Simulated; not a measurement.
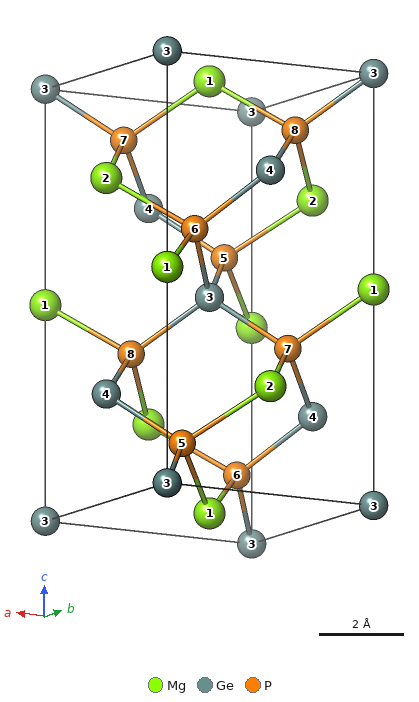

Figure 1. The input geometry (ball-and-stick view of the cell 2 times as large as that of the calculation, set on its symmetry axes, seen at an oblique angle; atoms are numbered from 1 in the order of the input). An atom can appear more than once, as a periodic image. Near neighbours in the periodic cell (some may lie outside the picture): Mg has 4 P at 2.53 Å; Ge has 4 P at 2.33 Å; P has 2 Ge at 2.33 Å and 2 Mg at 2.53 Å.

Band-structure calculation of MgGeP2

The run: band-structure calculation of MgGeP2 (8 atoms in the cell). Method and program: DFT, r2SCAN+rVV10, plane waves, PAW, no spin polarisation.

The structure derives from a Materials Project entry. The geometry comes from this level: r2scan-rvv10. Figures and captions count atoms from 1; the log counts them from 0 in places.

Input:
```yaml
crystal:
  lattice:
    - [-2.8792842879, 2.8792842879, 5.2825562608]
    - [2.8792842879, -2.8792842879, 5.2825562608]
    - [2.8792842879, 2.8792842879, -5.2825562608]
  atoms:
    - { symbol: Mg, position: [0.5, 0.5, 0.0] }
    - { symbol: Mg, position: [0.25, 0.75, 0.5] }
    - { symbol: Ge, position: [0.0, 0.0, 0.0] }
    - { symbol: Ge, position: [0.75, 0.25, 0.5] }
    - { symbol: P, position: [0.875, 0.9052499112, 0.5302499112] }
    - { symbol: P, position: [0.375, 0.3447500888, 0.4697500888] }
    - { symbol: P, position: [0.0947500888, 0.625, 0.9697500888] }
    - { symbol: P, position: [0.6552499112, 0.125, 0.0302499112] }
kpoints:
  mp_grid: { grid: [8, 8, 8] }
  band_path:
    path:
      - [0.0, 0.0, 0.0]
      - [0.0, 0.0, 0.5]
      - [0.25, 0.25, 0.25]
      - [0.0, 0.5, 0.0]
      - [0.5, 0.5, -0.5]
      - [0.3242712684, 0.6757287316, -0.3242712684]
      - [-0.3242712684, 0.3242712684, 0.3242712684]
      - [-0.1485425369, 0.1485425369, 0.5]
      - [0.5, 0.5, -0.1485425369]
    npoints: 1
hamiltonian:
  xc: r2scan
  dispersion: rvv10
scf:
  occupations: { method: fermi_dirac, width: 0.03 }
  n_extra_bands: 6
output:
  forces: true
  stress: true
  eigenvalues: true
  write_density: true
  write_potential: true
  elf: true
  volumetric_format: npy
```

Command:
```bash
dft run input.yaml --threads 4 --pin off --max-ram 4608MiB --backend cpu --events-out ev --progress --plain --runs-dir out
```

The program's output:
```
scf.n_extra_bands = 6 over 34 filled bands (N_el = 68.0): the run solves 40 bands
Engine: dft, aarch64-unknown-linux-gnu
Pseudopotentials: kind: paw
Pseudopotential: Mg, paw, valence charge 10, recommended cutoff 500 eV (meta_gga), Mg.paw
Pseudopotential: Ge, paw, valence charge 14, recommended cutoff 500 eV (meta_gga), Ge.paw
Pseudopotential: P, paw, valence charge 5, recommended cutoff 500 eV (meta_gga), P.paw
Functional definition: r2SCAN+rVV10
  parameter k0 = 0.174
  parameter k1 = 0.065
  parameter a1 = 4.9479
  exchange = r2scan_x(k0 = k0, k1 = k1, a1 = a1)
  correlation = r2scan_c + rvv10(11.95, 0.0093)
Crystal: 8 atoms, lattice volume = 175.175 Å³
Basis set: ecut = 500 eV, 4451 PW (Γ), exchange–correlation on 240×240×240 points (64 copies of the dense FFT grid, shifted against one another)
Bands: 40, of which v1, the nominal top of the filled ones, is band 34 counted from 1 (33 counted from 0)
Symmetry: 8 space group operations
Space group: I-42d (ITA 122), of the structure as read, at distance tolerance 5.6e-5 Å
k-points: 59 of 512 (time reversal used)
Non-local potential: Mg, projectors of the file, l = 0: 3, l = 1: 2, l = 2: 1
Non-local potential: Ge, projectors of the file, l = 0: 2, l = 1: 2, l = 2: 3, l = 3: 1
Non-local potential: P, projectors of the file, l = 0: 2, l = 1: 2, l = 2: 2
PAW form: soft (Blöchl's): semilocal exchange-correlation on the pseudo side does not see the compensation charge
rVV10 density: all electrons in the spheres
PAW frozen core: Mg, regenerated for the run's functional (the file was generated under x = pbe(κ = 0.804, μ = 0.2195149727645171), c = pbe(β = 0.06672455060314922))
PAW frozen core: Ge, regenerated for the run's functional (the file was generated under x = pbe(κ = 0.804, μ = 0.2195149727645171), c = pbe(β = 0.06672455060314922))
PAW frozen core: P, regenerated for the run's functional (the file was generated under x = pbe(κ = 0.804, μ = 0.2195149727645171), c = pbe(β = 0.06672455060314922))
PAW one-centre angular grid: Mg, 302 points (default); XC on 224 Gauss nodes
PAW one-centre angular grid: Ge, 590 points (default); XC on 160 Gauss nodes
PAW one-centre angular grid: P, 302 points (default); XC on 160 Gauss nodes
Initial density: superposition of atomic densities (neutral atoms: chi_scale 0, normalization atom), corrected by the library's trained network
Initial wavefunctions: pseudopotential atomic-orbital guess
Functional: x = r2scan, c = r2scan + rvv10(b = 11.95, C = 0.0093); τ floored in thin density (d = 2e-4 eV/Å³)
SCF iter   1: F=—  HF=-15493.066378 eV  |F-HF|=—  |Δ(HF+E_count)|=         —  Δρ=5.66e-3  dr2=2.76e-2  dr2_τ=2.78e-2  ethr=1.77e-3  ⟨swp⟩=8.2  Hψ=10536  notcnv=0
preconditioner: auto → Resta (q_TF=auto, 2.330 Å⁻¹)  ε∞=4.5  [insulator: Δε(μ)=1.601 eV  Ē_g=8.520 eV  σ=0.030 eV  W_gap=1.00  n_scr=34 (ndim 8)  ℏωp=15.9 eV  f_vac=0.003  D(μ)=0.00/eV (n_scr^D=0)  ε∞_Penn≈4.5]
SCF iter   2: F=—  HF=-15493.136526 eV  |F-HF|=—  |Δ(HF+E_count)|=   7.01e-2  Δρ=2.40e-3  dr2=5.63e-3  dr2_τ=1.81e-4  ethr=4.06e-5  ⟨swp⟩=3.0  Hψ=5425  notcnv=0  defer=94
SCF iter   3: F=—  HF=-15493.137200 eV  |F-HF|=—  |Δ(HF+E_count)|=   6.74e-4  Δρ=1.16e-3  dr2=1.54e-3  dr2_τ=3.17e-5  ethr=8.27e-6  ⟨swp⟩=2.0  Hψ=3950  notcnv=0  defer=94
SCF iter   4: F=—  HF=-15493.137437 eV  |F-HF|=—  |Δ(HF+E_count)|=   2.38e-4  Δρ=2.57e-4  dr2=1.58e-4  dr2_τ=4.73e-6  ethr=2.27e-6  ⟨swp⟩=2.0  Hψ=3091  notcnv=0  defer=94
SCF iter   5: F=—  HF=-15493.137422 eV  |F-HF|=—  |Δ(HF+E_count)|=   1.58e-5  Δρ=5.74e-5  dr2=8.28e-6  dr2_τ=3.03e-7  ethr=2.33e-7  ⟨swp⟩=2.1  Hψ=3778  notcnv=0  defer=94
SCF iter   6: F=—  HF=-15493.137409 eV  |F-HF|=—  |Δ(HF+E_count)|=   1.22e-5  Δρ=1.50e-5  dr2=4.01e-7  dr2_τ=6.26e-8  ethr=1.22e-8  ⟨swp⟩=2.9  Hψ=5066  notcnv=0  defer=94
SCF iter   7: F=-15493.137409 eV  HF=-15493.137409 eV  |F-HF|=1.81e-9  |Δ(HF+E_count)|=   4.83e-8  Δρ=4.68e-6  dr2=5.05e-8  dr2_τ=2.48e-9  ethr=1.47e-10  ⟨swp⟩=16.1  Hψ=18025  notcnv=0
SCF 1 converged in 7 iterations: F = -15493.137409 eV  dr2 = 5.05e-8
  greatest PAW one-centre occupation: 1.000 electrons in one spin orbital (limit 2), on the Mg atom at site 0 (counted from 0), in its partial waves of l = 0
NSCF: frozen V_eff on 9 k-points
SCF converged after 7 iterations
Free energy (F): -15493.137409 eV
Harris-Foulkes:  -15493.137409 eV  (|F-HF|=1.81e-9)
Internal energy: -15493.137409 eV  (E = F + TS)
E sigma→0 (E₀):  -15493.137409 eV
Fermi energy:    6.463617 eV
--- Per-component energies (eV) ---
  E_band       = -1104.382761
  E_kinetic    = 652.480920
  E_local      = -9148.171256  (includes V_loc(G=0)·N_el)
  E_nonlocal   = 1167.820122
  E_hartree    = 3722.489262
  E_xc         = -420.876312
  E_vxc        = -473.137733  (∫ρ·V_xc dr)
  E_paw        = -6966.128570  (= ΣΔE_a)
  E_vpaw       = -772.552061  (= ΣTr[D̂ρ^β])
  E_aug_tail   = 0.000080  (compensation charges beyond the density's cutoff)
  E_vtau       = 24.205301  (kinetic-family band-sum trace: ∫τ·v_τ [+ j·A + Jᵃ·Aᵃ] dr)
  E_ewald      = -4498.164339
  E_core_change = -2.587316  (= ΣΔE_core)
  E_smearing   = -0.000000  (= −TS)
  E_closure    = -0.000000  (closes the sum)
  Σ components = -15493.137409   (vs F -15493.137409, Δ=0.00e0)
--- Forces (eV/Å), atoms counted from 1 ---
  atom   1  Mg     0.00000000    -0.00000000    -0.00000000
  atom   2  Mg     0.00000000     0.00000000    -0.00000000
  atom   3  Ge     0.00000000    -0.00000000    -0.00000000
  atom   4  Ge     0.00000000    -0.00000000    -0.00000000
  atom   5  P      0.00180101     0.00000000     0.00000000
  atom   6  P     -0.00180101     0.00000000     0.00000000
  atom   7  P     -0.00000000    -0.00180101     0.00000000
  atom   8  P     -0.00000000     0.00180101    -0.00000000
  max |Σ_I F_I| component: 1.18e-16 eV/Å
--- Stress (GPa, compression-positive) ---
       -0.044649      -0.000000      -0.000000
       -0.000000      -0.044649       0.000000
       -0.000000       0.000000      -0.020234
  P = ⅓ Tr σ = -0.0365 GPa (-0.365 kbar)
--- Band table (eV; the first three rows and the last of 59) ---
  k-point 0: bands = ["-72.0377", "-72.0377", "-37.1703", "-37.1689", "-37.1282", "-37.1282", "-37.1275", "-37.1275", "-19.4737", "-19.4734", "-19.4734", "-19.4671", "-19.4627", "-19.4627", "-19.4329", "-19.4298", "-19.4292", "-19.4265", "-7.4091", "-4.2554", "-4.2554", "-4.1267", "-3.6711", "-0.0214", "1.4963", "1.4963", "1.8270", "2.3398", "2.6691", "3.6895", "3.6895", "5.4006", "5.4006", "5.6387", "7.2890", "7.9502", "8.0773", "9.6069", "9.6069", "9.7184"]
  k-point 1: bands = ["-72.0377", "-72.0377", "-37.1703", "-37.1690", "-37.1282", "-37.1282", "-37.1275", "-37.1275", "-19.4739", "-19.4733", "-19.4727", "-19.4671", "-19.4631", "-19.4630", "-19.4326", "-19.4296", "-19.4293", "-19.4266", "-7.3229", "-4.6749", "-4.3344", "-4.1496", "-3.2360", "-0.1481", "1.4383", "1.5874", "2.1391", "2.2441", "2.8515", "3.6706", "3.7967", "4.7570", "5.3493", "5.3560", "7.5873", "8.2899", "8.5459", "9.6095", "9.6482", "9.9701"]
  k-point 2: bands = ["-72.0377", "-72.0377", "-37.1701", "-37.1691", "-37.1281", "-37.1281", "-37.1276", "-37.1276", "-19.4738", "-19.4731", "-19.4715", "-19.4672", "-19.4641", "-19.4638", "-19.4321", "-19.4295", "-19.4292", "-19.4270", "-7.0759", "-5.2408", "-4.4924", "-4.2445", "-2.6123", "-0.4977", "1.4750", "1.7744", "2.0070", "2.6614", "3.4253", "3.4498", "3.9784", "4.5041", "4.6941", "5.2113", "7.9402", "8.2872", "9.3541", "9.7932", "9.9628", "10.0036"]
  k-point 58: bands = ["-72.0377", "-72.0377", "-37.1696", "-37.1696", "-37.1284", "-37.1284", "-37.1273", "-37.1273", "-19.4748", "-19.4748", "-19.4704", "-19.4704", "-19.4613", "-19.4613", "-19.4322", "-19.4322", "-19.4270", "-19.4270", "-6.4433", "-6.4433", "-4.3289", "-4.3289", "-1.2812", "-1.2812", "2.2331", "2.2331", "2.6660", "2.6660", "3.5145", "3.5145", "3.7148", "3.7148", "4.8082", "4.8082", "7.4189", "7.4189", "7.8004", "7.8004", "9.5657", "9.5657"]
```

File rho_z.tsv:
```
# z_ang	rho[e/angstrom^3]
# format = dft-planar-average/11
# lattice	-2.879284288	2.879284288	5.282556261
# lattice	2.879284288	-2.879284288	5.282556261
# lattice	2.879284288	2.879284288	-5.282556261
# sites	8
# site	12	0.000000000	0.000000000	5.282556261
# site	12	2.879284288	-0.000000000	2.641278130
# site	32	0.000000000	0.000000000	0.000000000
# site	32	-0.000000000	2.879284288	2.641278130
# site	15	1.613838332	1.439642144	6.603195326
# site	15	1.265445956	1.439642144	1.320639065
# site	15	4.318926432	1.265445956	-1.320639065
# site	15	-1.439642144	1.613838332	3.961917196
0.000000	8.824498e-1
0.111163	8.534366e-1
0.222326	7.741287e-1
0.333489	6.640997e-1
0.444652	5.463606e-1
0.555815	4.393706e-1
0.666978	3.531975e-1
0.778141	2.900160e-1
0.889304	2.468633e-1
1.000467	2.186146e-1
1.111630	2.002006e-1
1.222793	1.878293e-1
1.333956	1.792711e-1
1.445119	1.734967e-1
1.556282	1.701203e-1
1.667445	1.690071e-1
1.778608	1.701203e-1
1.889771	1.734967e-1
2.000934	1.792711e-1
2.112097	1.878293e-1
2.223260	2.002006e-1
2.334423	2.186146e-1
2.445586	2.468633e-1
2.556749	2.900160e-1
2.667912	3.531975e-1
2.779075	4.393706e-1
2.890238	5.463606e-1
3.001401	6.640997e-1
3.112564	7.741287e-1
3.223727	8.534366e-1
3.334890	8.824498e-1
3.446053	8.534366e-1
3.557216	7.741287e-1
3.668379	6.640997e-1
3.779542	5.463606e-1
3.890705	4.393706e-1
4.001868	3.531975e-1
4.113031	2.900160e-1
4.224194	2.468633e-1
4.335357	2.186146e-1
4.446520	2.002006e-1
4.557683	1.878293e-1
4.668846	1.792711e-1
4.780009	1.734967e-1
4.891172	1.701203e-1
5.002335	1.690071e-1
5.113498	1.701203e-1
5.224660	1.734967e-1
5.335823	1.792711e-1
5.446986	1.878293e-1
5.558149	2.002006e-1
5.669312	2.186146e-1
5.780475	2.468633e-1
5.891638	2.900160e-1
6.002801	3.531975e-1
6.113964	4.393706e-1
6.225127	5.463606e-1
6.336290	6.640997e-1
6.447453	7.741287e-1
6.558616	8.534366e-1
```

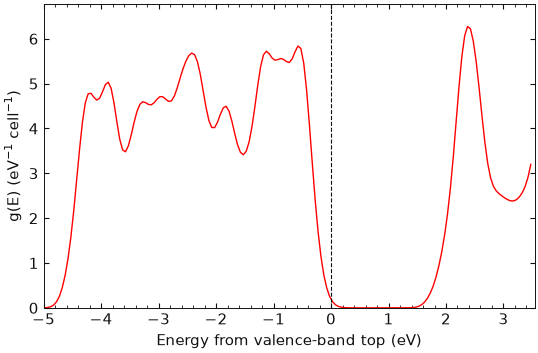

Figure 2. Density of states (the curve is built from the levels of the k mesh with Gaussians 0.3 eV wide, which also blur the band edges), with energies from the valence-band top. There is a gap of 1.65 eV on the k-point mesh. Small ripples come from the finite k-point mesh.

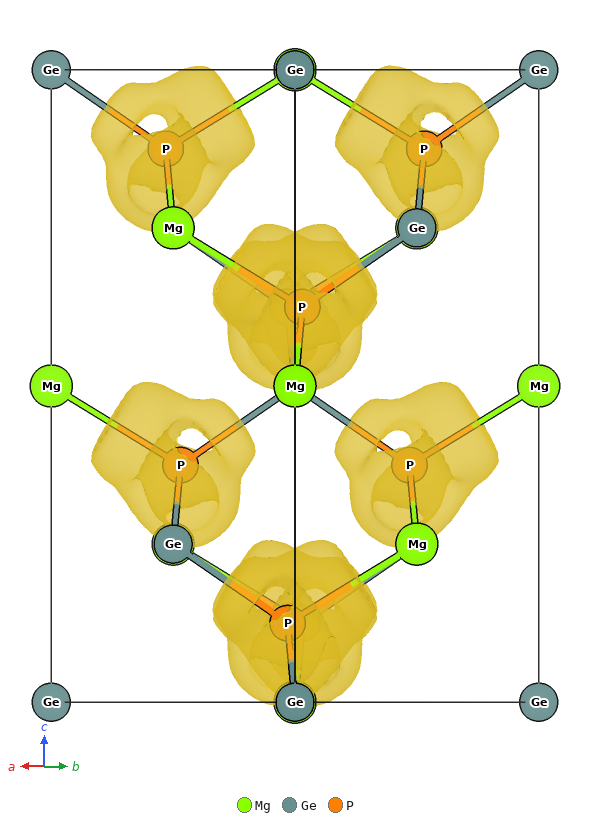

Figure 3. Isosurface of the ELF at 0.75 (yellow), seen along [110]. Core shells and regions of very low density are left out. Sticks mark near contacts. The outline is the cell set on symmetry axes. Profiles from the grid: Ge–P (2.33 Å): the ELF is about 0.80 at the midpoint. Mg–P (2.53 Å): the ELF is about 0.90 at the midpoint. The plotted fields are those of the smooth pseudo-waves, so they aren't physical inside the PAW spheres.

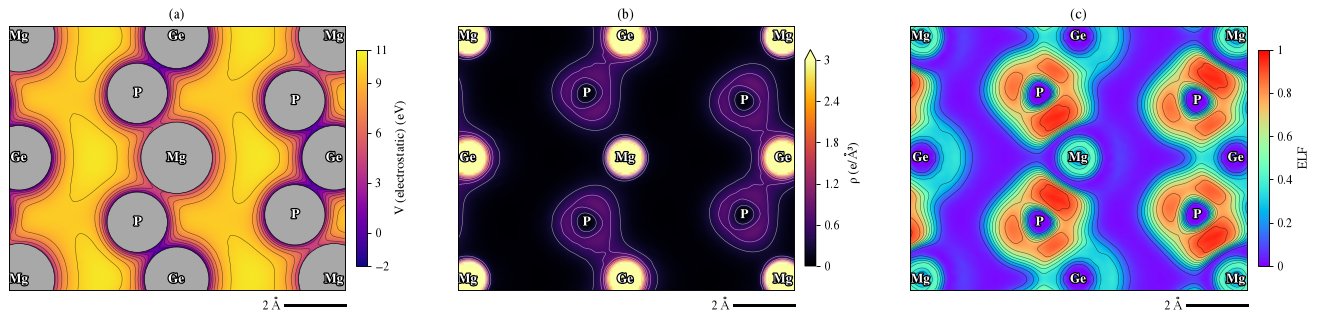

Figure 4. (a) electrostatic potential energy of an electron; (b) valence pseudo-density; (c) ELF on the (110) plane of the conventional cell. Grey discs, where drawn, cover atomic cores. Atoms in the plane: Mg, Ge and P. Ge–P (2.33 Å): ρ is about 0.62 e/Å³ halfway; the ELF is about 0.80 at the midpoint. Mg–P (2.53 Å): ρ at the midpoint is about 0.35 e/Å³; the ELF is about 0.90 at the midpoint. Away from the nuclei the density in this plane falls to 0.01 e/Å³ at its lowest. Outside the cores the potential energy rises away from the atoms and is highest about 2.2 Å from the nearest atoms; outside the discs it spans about 11 eV, and its zero is arbitrary.

Key numbers:

| quantity | value |
| --- | --- |
| outcome | converged |
| space group (tolerance 0.01 Å) | I-42d (122) |
| electrons treated | 68 |
| free energy | −15493.1374 eV |
| Fermi energy | 6.464 eV |
| gap on the k-point mesh | 1.65 eV |
| pressure | −0.04 GPa |
| largest force (length of the vector) | 0.002 eV/Å |
| hardware | 4 threads of Arm Neoverse V1, 24 GiB of memory available, shared host |
| wall time | 33 s (CPU time 2.2 min) |
| peak memory | 1.5 GiB |
